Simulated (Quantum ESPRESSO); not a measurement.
**Geometry relaxation, with input and output: WS2 (part 2 of 4)**

Continued. System: WS2 (R3m, 3 atoms in the cell). Method: Kohn-Sham DFT of a periodic cell, PBEsol, GBRV 1.5 PBEsol, no spin polarisation (Quantum ESPRESSO 7.5); cutoff 761.92 eV, 6×6×6 k-mesh, fermi-dirac of 0.05 eV. The structure derives from an entry of the Crystallography Open Database.

Geometry of the input (Å; fractional positions):
```
1.5790  0.9116  6.1633
-1.5790  0.9116  6.1633
0.0000  -1.8233  6.1633
W  0.0000  0.0000  0.0000
S  0.5810  0.5810  0.5810
S  0.7503  0.7503  0.7503
```

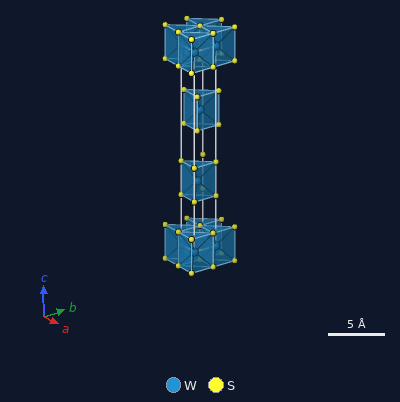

The input geometry (polyhedral view of the cell 3 times as large as that of the calculation, set on its symmetry axes, seen slightly off an axis; polyhedra are completed across the faces of the cell). An atom can appear more than once, as a periodic image.

## Log, continued
```
!    total energy              =    -207.26576906 Ry
     estimated scf accuracy    <          1.5E-10 Ry
     smearing contrib. (-TS)   =      -0.00000011 Ry
     internal energy E=F+TS    =    -207.26576895 Ry

     The total energy is F=E-TS. E is the sum of the following terms:
     one-electron contribution =     -80.57343523 Ry
     hartree contribution      =      51.07608718 Ry
     xc contribution           =     -57.84219275 Ry
     ewald contribution        =    -119.92622815 Ry

     convergence has been achieved in  10 iterations

     negative rho (up, down):  6.740E-02 0.000E+00

     Forces acting on atoms (cartesian axes, Ry/au):

     atom    1 type  1   force =     0.00000000    0.00000000   -0.02339121
     atom    2 type  2   force =     0.00000000    0.00000000    0.01294526
     atom    3 type  2   force =     0.00000000    0.00000000    0.01044595

     Total force =     0.028703     Total SCF correction =     0.000022

     Computing stress (Cartesian axis) and pressure

     negative rho (up, down):  6.740E-02 0.000E+00
          total   stress  (Ry/bohr**3)                   (kbar)     P=       -4.16
  -0.00005405   0.00000000   0.00000000           -7.95        0.00        0.00
   0.00000000  -0.00005405   0.00000000            0.00       -7.95        0.00
  -0.00000000   0.00000000   0.00002334           -0.00        0.00        3.43

     BFGS Geometry Optimization
     Energy error            =      8.2E-04 Ry
     Gradient error          =      2.3E-02 Ry/Bohr

     number of scf cycles    =   1
     number of bfgs steps    =   0

     energy             new  =    -207.2657690650 Ry

     new trust radius        =       0.0233912087 bohr
     new conv_thr            =       0.0000000006 Ry

ATOMIC_POSITIONS (angstrom)
W                0.0000000000       -0.0000000000       -0.0123780946
S               -0.0000000000        0.0000000001       10.7495403343
S                0.0000000000        0.0000000001       13.8785747601

     NEW-OLD atomic charge density approx. for the potential

     negative rho (up, down):  6.722E-02 0.000E+00

     Self-consistent Calculation

     iteration #  1     ecut=    56.00 Ry     beta= 0.50
     Davidson diagonalization with overlap
     ethr =  1.00E-06,  avg # of iterations =  6.6

     negative rho (up, down):  6.722E-02 0.000E+00

     total energy              =    -207.26615825 Ry
     estimated scf accuracy    <       0.00005795 Ry

     iteration #  2     ecut=    56.00 Ry     beta= 0.50
     Davidson diagonalization with overlap
     ethr =  2.23E-07,  avg # of iterations =  2.1

     negative rho (up, down):  6.722E-02 0.000E+00

     total energy              =    -207.26616827 Ry
     estimated scf accuracy    <       0.00005803 Ry

     iteration #  3     ecut=    56.00 Ry     beta= 0.50
     Davidson diagonalization with overlap
     ethr =  2.23E-07,  avg # of iterations =  1.6

     negative rho (up, down):  6.722E-02 0.000E+00

     total energy              =    -207.26617918 Ry
     estimated scf accuracy    <       0.00000180 Ry

     iteration #  4     ecut=    56.00 Ry     beta= 0.50
     Davidson diagonalization with overlap
     ethr =  6.91E-09,  avg # of iterations =  3.5

     negative rho (up, down):  6.722E-02 0.000E+00

     total energy              =    -207.26617960 Ry
     estimated scf accuracy    <       0.00000026 Ry

     iteration #  5     ecut=    56.00 Ry     beta= 0.50
     Davidson diagonalization with overlap
     ethr =  9.91E-10,  avg # of iterations =  2.8

     negative rho (up, down):  6.722E-02 0.000E+00

     total energy              =    -207.26617966 Ry
     estimated scf accuracy    <       0.00000024 Ry

     iteration #  6     ecut=    56.00 Ry     beta= 0.50
     Davidson diagonalization with overlap
     ethr =  9.18E-10,  avg # of iterations =  1.1

     negative rho (up, down):  6.722E-02 0.000E+00

     total energy              =    -207.26617969 Ry
     estimated scf accuracy    <          3.3E-09 Ry

     iteration #  7     ecut=    56.00 Ry     beta= 0.50
     Davidson diagonalization with overlap
     ethr =  1.27E-11,  avg # of iterations =  4.3

     negative rho (up, down):  6.722E-02 0.000E+00

     End of self-consistent calculation

          k = 0.0000 0.0000 0.0000 (  2547 PWs)   bands (ev):

   -62.9342 -27.2071 -27.0178 -27.0178  -3.9971  -1.9789   3.9741   8.1313
     8.1313   9.3772   9.3772  10.1563  10.4079  13.8861  13.8861  14.1984
    14.1984  16.2941  19.3476  20.0319

          k = 0.0000-0.3917 0.0579 (  2536 PWs)   bands (ev):

   -62.9295 -27.1902 -27.1109 -27.0394  -3.5317  -1.8458   4.5252   7.1208
     8.1223   8.5789   8.7485  10.1375  10.4267  13.1866  13.8705  14.0408
    14.5906  17.9325  19.9481  20.5961

          k = 0.0000-0.7834 0.1159 (  2541 PWs)   bands (ev):

   -62.9201 -27.2930 -27.1561 -27.0824  -2.4239  -1.5364   4.9526   6.1352
     6.6146   7.8573   9.3826   9.4751   9.7102  13.3496  13.7029  14.9903
    15.3653  17.6440  18.9373  19.3403

          k = 0.0000 1.1751-0.1738 (  2552 PWs)   bands (ev):

   -62.9154 -27.3819 -27.1389 -27.1037  -1.7013  -1.3585   4.2909   5.7679
     6.3442   7.5066   9.1119   9.8651   9.9387  13.9721  14.2455  15.2502
    15.5449  16.0200  18.1055  18.8197

          k =-0.3392-0.1958 0.1159 (  2533 PWs)   bands (ev):

   -62.9295 -27.1902 -27.1109 -27.0394  -3.5154  -1.8774   4.5944   7.1352
     8.0652   8.5609   8.7771   9.8842  10.6049  13.2658  13.7652  14.0528
    14.6627  17.9811  19.9674  20.4476

          k =-0.3392-0.5875 0.1738 (  2539 PWs)   bands (ev):

   -62.9224 -27.2308 -27.1646 -27.0893  -2.7061  -1.6588   5.3191   6.2527
     7.0334   7.6580   8.7207   9.7436  10.1246  12.8727  13.7629  14.3094
    15.6931  18.9765  19.7698  20.3448

          k =-0.3392 1.3709-0.1159 (  2544 PWs)   bands (ev):

   -62.9154 -27.3365 -27.1509 -27.1390  -1.7131  -1.3546   4.8621   5.6419
     6.4835   7.4869   8.2914   9.0872  10.3480  13.5148  14.3158  14.6418
    16.0418  16.9788  19.4513  19.9531

          k =-0.3392 0.9792-0.0579 (  2552 PWs)   bands (ev):

   -62.9154 -27.3365 -27.1509 -27.1390  -1.7399  -1.3248   4.8343   5.6470
     6.4950   7.5831   8.2023   9.1063  10.3689  13.3170  14.3217  14.6658
    15.9885  17.3911  19.3115  20.0237

          k =-0.3392 0.5875-0.0000 (  2543 PWs)   bands (ev):

   -62.9224 -27.2308 -27.1646 -27.0893  -2.7472  -1.5960   5.1830   6.2654
     7.0210   7.7469   8.7376   9.9125  10.1188  12.6661  13.8089  14.2734
    15.6945  19.0492  19.7318  20.3296

          k =-0.6784-0.3917 0.2317 (  2536 PWs)   bands (ev):

   -62.9201 -27.2929 -27.1561 -27.0824  -2.3684  -1.6157   5.0541   6.1951
     6.6392   7.9226   8.9521   9.3709   9.8077  13.5560  13.5621  14.8196
    15.6906  17.8955  18.7414  20.0050

          k =-0.6784 1.5667-0.0579 (  2545 PWs)   bands (ev):

   -62.9154 -27.3365 -27.1509 -27.1390  -1.6719  -1.4054   4.9370   5.5904
     6.7651   7.4132   8.0434   8.8566  10.4134  13.5973  14.3605  14.8764
    15.7753  17.8731  19.0667  19.6205

          k =-0.6784 1.1751-0.0000 (  2553 PWs)   bands (ev):

   -62.9130 -27.2905 -27.2538 -27.1304  -1.3195  -1.2327   5.0777   5.5088
     6.3656   7.0199   7.6905   8.6048  10.9978  12.8803  14.1890  15.1070
    16.6203  17.4279  18.5745  20.5260

          k = 1.0176 0.5875-0.3476 (  2550 PWs)   bands (ev):

   -62.9154 -27.3819 -27.1389 -27.1037  -1.6111  -1.4653   4.4180   5.5937
     6.6590   7.5886   8.5058   9.6663  10.1092  13.9267  14.4000  14.8253
    16.0528  16.5357  18.3781  19.7140

          k = 0.0000 0.0000 0.1738 (  2542 PWs)   bands (ev):

   -62.9342 -27.2072 -27.0178 -27.0178  -3.9490  -2.0827   4.1912   8.1271
     8.1271   9.2632   9.3859   9.3859  11.0800  13.9039  13.9039  14.1685
    14.1685  16.3557  19.4583  20.2649

          k = 0.0000-0.3917 0.2317 (  2539 PWs)   bands (ev):

   -62.9295 -27.1902 -27.1109 -27.0394  -3.4576  -1.9833   4.8429   7.0949
     7.8884   8.5779   8.7478   9.6445  10.7118  13.3940  13.8724  14.0217
    14.6050  18.0418  20.0216  20.5820

          k = 0.0000 1.5667-0.0579 (  2548 PWs)   bands (ev):

   -62.9201 -27.2930 -27.1561 -27.0824  -2.3499  -1.6357   5.0675   6.1087
     6.6432   7.8649   9.0966   9.4618   9.7677  13.6797  13.6839  14.8361
    15.4131  17.4175  18.8892  19.9147

          k = 0.0000 1.1751-0.0000 (  2545 PWs)   bands (ev):

   -62.9154 -27.3819 -27.1389 -27.1037  -1.6846  -1.3794   4.3208   5.7266
     6.4103   7.5261   8.9569   9.8155   9.9959  13.9585  14.3107  15.1457
    15.6675  16.0027  18.3929  19.0350

          k = 0.0000 0.7834 0.0579 (  2544 PWs)   bands (ev):

   -62.9201 -27.2930 -27.1561 -27.0824  -2.4314  -1.5281   4.9434   6.2432
     6.5336   7.8850   9.3300   9.4308   9.7324  13.2797  13.6349  14.9877
    15.5092  17.8291  18.8973  19.5353

          k =-0.3392-0.1958 0.2897 (  2533 PWs)   bands (ev):

   -62.9295 -27.1902 -27.1109 -27.0394  -3.4188  -2.0512   5.0130   7.1231
     7.7273   8.5459   8.8012   9.4210  10.8109  13.5673  13.6783  14.0245
    14.7325  18.1198  19.8674  20.5074

          k =-0.3392 1.7626-0.0000 (  2548 PWs)   bands (ev):

   -62.9224 -27.2308 -27.1646 -27.0893  -2.6066  -1.8006   5.6306   6.2918
     6.9737   7.4269   8.6835   9.5295  10.1042  13.2069  13.7708  14.2974
    15.6953  18.7441  19.9233  20.6366

          k =-0.3392 1.3709 0.0579 (  2543 PWs)   bands (ev):

   -62.9154 -27.3365 -27.1509 -27.1390  -1.6562  -1.4193   4.9196   5.6255
     6.6279   7.3102   8.2268   9.0183  10.3592  13.7811  14.3698  14.6011
    16.0087  16.9018  19.6919  19.8868

          k =-0.3392 0.9792 0.1159 (  2549 PWs)   bands (ev):

   -62.9154 -27.3365 -27.1509 -27.1390  -1.7240  -1.3455   4.8661   5.6346
     6.6055   7.5544   8.1074   8.9724  10.4033  13.3554  14.3380  14.7994
    15.8844  17.7163  19.3255  19.9360

          k = 1.3568 0.7834-0.2897 (  2531 PWs)   bands (ev):

   -62.9201 -27.2929 -27.1561 -27.0824  -2.2754  -1.7336   5.1753   6.1351
     6.7260   7.9313   8.6868   9.3566   9.8250  13.5485  13.9780  14.5558
    15.7352  17.6673  18.8340  20.3448

          k = 1.3568 0.3917-0.2317 (  2552 PWs)   bands (ev):

   -62.9154 -27.3365 -27.1509 -27.1390  -1.6231  -1.4571   4.9633   5.5859
     6.8352   7.2224   8.0788   8.9205  10.3920  13.8196  14.4259  14.6702
    15.8316  17.4377  19.1772  19.8958

          k = 1.3568-0.0000-0.1738 (  2558 PWs)   bands (ev):

   -62.9130 -27.2905 -27.2538 -27.1304  -1.3195  -1.2327   5.0769   5.5118
     6.3558   7.0376   7.6769   8.6083  10.9990  12.8802  14.1681  15.1529
    16.5380  17.5485  18.4616  20.6875

          k = 1.0176 0.5875-0.1738 (  2556 PWs)   bands (ev):

   -62.9154 -27.3819 -27.1389 -27.1037  -1.6423  -1.4300   4.3841   5.6397
     6.5654   7.5670   8.6600   9.7162  10.0774  13.9361  14.3928  14.9126
    15.9203  16.2760  18.4930  19.5768

          k = 0.0000 0.0000 0.3476 (  2527 PWs)   bands (ev):

   -62.9342 -27.2072 -27.0178 -27.0178  -3.8379  -2.2987   4.6993   8.1189
     8.1189   8.2820   9.4031   9.4031  11.5367  13.9456  13.9456  14.1035
    14.1035  16.4689  19.6944  20.9165

          k = 0.0000 1.9584 0.0579 (  2530 PWs)   bands (ev):

   -62.9295 -27.1902 -27.1109 -27.0394  -3.3466  -2.1688   5.3569   7.0843
     7.3858   8.5590   8.7757   9.3620  10.8259  13.6665  13.7698  13.9853
    14.6910  18.2081  19.9407  20.6382

          k = 0.0000 1.5667 0.1159 (  2534 PWs)   bands (ev):

   -62.9201 -27.2929 -27.1561 -27.0824  -2.2625  -1.7473   5.1763   6.1514
     6.6502   7.9011   8.7880   9.4033   9.8043  13.6033  14.0277  14.5781
    15.6005  17.3800  19.0305  20.4429

          k = 1.6961 0.9792-0.2317 (  2522 PWs)   bands (ev):

   -62.9295 -27.1902 -27.1109 -27.0394  -3.3219  -2.2074   5.4851   7.1024
     7.2501   8.5449   8.8004   9.2794  10.8578  13.6807  13.7966  13.9416
    14.7468  18.2379  19.7942  20.6843

          k = 1.6961 0.5875-0.1738 (  2530 PWs)   bands (ev):

   -62.9224 -27.2308 -27.1646 -27.0893  -2.5421  -1.8858   5.7921   6.5336
     6.6752   7.3365   8.6612   9.4645  10.0895  13.3155  13.8738  14.2277
    15.6998  18.6126  20.0420  20.8871

          k = 0.0000 0.0000-0.5214 (  2500 PWs)   bands (ev):

   -62.9342 -27.2072 -27.0178 -27.0178  -3.7715  -2.4147   5.0240   7.8017
     8.1148   8.1148   9.4118   9.4118  11.6805  13.9761  13.9761  14.0618
    14.0618  16.5203  19.8250  21.3102

     the Fermi energy is    12.1298 ev

!    total energy              =    -207.26617970 Ry
     estimated scf accuracy    <          5.1E-10 Ry
     smearing contrib. (-TS)   =      -0.00000011 Ry
     internal energy E=F+TS    =    -207.26617959 Ry

     The total energy is F=E-TS. E is the sum of the following terms:
     one-electron contribution =     -80.63599502 Ry
     hartree contribution      =      51.10716442 Ry
     xc contribution           =     -57.84305039 Ry
     ewald contribution        =    -119.89429860 Ry

     convergence has been achieved in   7 iterations

     negative rho (up, down):  6.722E-02 0.000E+00

     Forces acting on atoms (cartesian axes, Ry/au):

     atom    1 type  1   force =     0.00000000   -0.00000000    0.00015731
     atom    2 type  2   force =    -0.00000000    0.00000000    0.00093051
     atom    3 type  2   force =    -0.00000000   -0.00000000   -0.00108782

     Total force =     0.001440     Total SCF correction =     0.000083

     Computing stress (Cartesian axis) and pressure

     negative rho (up, down):  6.722E-02 0.000E+00
          total   stress  (Ry/bohr**3)                   (kbar)     P=       -3.78
  -0.00005362  -0.00000000  -0.00000000           -7.89       -0.00       -0.00
   0.00000000  -0.00005362   0.00000000            0.00       -7.89        0.00
  -0.00000000   0.00000000   0.00003008           -0.00        0.00        4.42

     Energy error            =      4.1E-04 Ry
     Gradient error          =      1.1E-03 Ry/Bohr

     number of scf cycles    =   2
     number of bfgs steps    =   1

     energy             old  =    -207.2657690650 Ry
     energy             new  =    -207.2661796972 Ry

     CASE: energy            _new < energy            _old

     new trust radius        =       0.0010579084 bohr
     new conv_thr            =            1.6E-11 Ry

ATOMIC_POSITIONS (angstrom)
W                0.0000000000       -0.0000000000       -0.0123259228
S               -0.0000000000        0.0000000001       10.7500479836
S               -0.0000000000        0.0000000001       13.8780149390

     NEW-OLD atomic charge density approx. for the potential

     negative rho (up, down):  6.722E-02 0.000E+00

     Self-consistent Calculation

     iteration #  1     ecut=    56.00 Ry     beta= 0.50
     Davidson diagonalization with overlap
     ethr =  1.00E-06,  avg # of iterations =  2.0

     Threshold (ethr) on eigenvalues was too large:
     Diagonalizing with lowered threshold

     Davidson diagonalization with overlap
     ethr =  7.16E-10,  avg # of iterations =  4.9

     negative rho (up, down):  6.722E-02 0.000E+00

     total energy              =    -207.26618125 Ry
     estimated scf accuracy    <       0.00000018 Ry

     iteration #  2     ecut=    56.00 Ry     beta= 0.50
     Davidson diagonalization with overlap
     ethr =  6.77E-10,  avg # of iterations =  2.0

     negative rho (up, down):  6.722E-02 0.000E+00

     total energy              =    -207.26618126 Ry
     estimated scf accuracy    <       0.00000042 Ry

     iteration #  3     ecut=    56.00 Ry     beta= 0.50
     Davidson diagonalization with overlap
     ethr =  6.77E-10,  avg # of iterations =  2.0

     negative rho (up, down):  6.722E-02 0.000E+00

     total energy              =    -207.26618132 Ry
     estimated scf accuracy    <          5.2E-09 Ry

     iteration #  4     ecut=    56.00 Ry     beta= 0.50
     Davidson diagonalization with overlap
     ethr =  2.01E-11,  avg # of iterations =  2.7

     negative rho (up, down):  6.722E-02 0.000E+00

     total energy              =    -207.26618132 Ry
     estimated scf accuracy    <          1.7E-09 Ry

     iteration #  5     ecut=    56.00 Ry     beta= 0.50
     Davidson diagonalization with overlap
     ethr =  6.65E-12,  avg # of iterations =  2.1

     negative rho (up, down):  6.722E-02 0.000E+00

     total energy              =    -207.26618132 Ry
     estimated scf accuracy    <          2.6E-10 Ry

     iteration #  6     ecut=    56.00 Ry     beta= 0.50
     Davidson diagonalization with overlap
     ethr =  1.00E-12,  avg # of iterations =  3.8

     negative rho (up, down):  6.722E-02 0.000E+00

     End of self-consistent calculation

          k = 0.0000 0.0000 0.0000 (  2547 PWs)   bands (ev):

   -62.9339 -27.2071 -27.0179 -27.0179  -3.9991  -1.9793   3.9736   8.1278
     8.1278   9.3747   9.3747  10.1562  10.4098  13.8861  13.8861  14.1999
    14.1999  16.2936  19.3484  20.0294

          k = 0.0000-0.3917 0.0579 (  2536 PWs)   bands (ev):

   -62.9292 -27.1901 -27.1111 -27.0395  -3.5336  -1.8464   4.5245   7.1178
     8.1204   8.5755   8.7460  10.1381  10.4276  13.1882  13.8715  14.0407
    14.5915  17.9332  19.9472  20.5962

          k = 0.0000-0.7834 0.1159 (  2541 PWs)   bands (ev):

   -62.9198 -27.2931 -27.1560 -27.0825  -2.4257  -1.5375   4.9505   6.1345
     6.6133   7.8548   9.3832   9.4724   9.7103  13.3510  13.7029  14.9908
    15.3675  17.6457  18.9371  19.3417

          k = 0.0000 1.1751-0.1738 (  2552 PWs)   bands (ev):

   -62.9151 -27.3821 -27.1389 -27.1038  -1.7033  -1.3598   4.2894   5.7673
     6.3430   7.5040   9.1128   9.8631   9.9386  13.9712  14.2466  15.2504
    15.5477  16.0194  18.1071  18.8227

          k =-0.3392-0.1958 0.1159 (  2533 PWs)   bands (ev):

   -62.9292 -27.1901 -27.1111 -27.0395  -3.5173  -1.8780   4.5937   7.1322
     8.0634   8.5576   8.7745   9.8849  10.6057  13.2672  13.7664  14.0529
    14.6633  17.9815  19.9668  20.4476

          k =-0.3392-0.5875 0.1738 (  2539 PWs)   bands (ev):

   -62.9221 -27.2310 -27.1646 -27.0894  -2.7079  -1.6597   5.3173   6.2512
     7.0313   7.6565   8.7186   9.7443  10.1240  12.8742  13.7633  14.3098
    15.6949  18.9797  19.7688  20.3437

          k =-0.3392 1.3709-0.1159 (  2544 PWs)   bands (ev):

   -62.9151 -27.3367 -27.1511 -27.1389  -1.7150  -1.3558   4.8604   5.6402
     6.4825   7.4858   8.2900   9.0881  10.3470  13.5155  14.3152  14.6435
    16.0435  16.9799  19.4519  19.9541

          k =-0.3392 0.9792-0.0579 (  2552 PWs)   bands (ev):

   -62.9151 -27.3367 -27.1511 -27.1389  -1.7418  -1.3261   4.8326   5.6453
     6.4940   7.5820   8.2010   9.1072  10.3679  13.3180  14.3208  14.6679
    15.9898  17.3915  19.3127  20.0244

          k =-0.3392 0.5875-0.0000 (  2543 PWs)   bands (ev):

   -62.9221 -27.2310 -27.1646 -27.0894  -2.7490  -1.5970   5.1814   6.2637
     7.0189   7.7453   8.7355   9.9133  10.1181  12.6679  13.8092  14.2738
    15.6963  19.0523  19.7308  20.3284

          k =-0.6784-0.3917 0.2317 (  2536 PWs)   bands (ev):
```

Cost: a run of the PBEsol relaxation behind this (3 atoms in its input) took 70 s (wall time) on 2 MPI ranks of AMD EPYC 9R45 (Zen 5). Launch command: `OMP_NUM_THREADS=1 mpirun -n 2 pw.x -nk 2 -in pw.in > pw.out`. The host was shared with other jobs, which can slow a run.
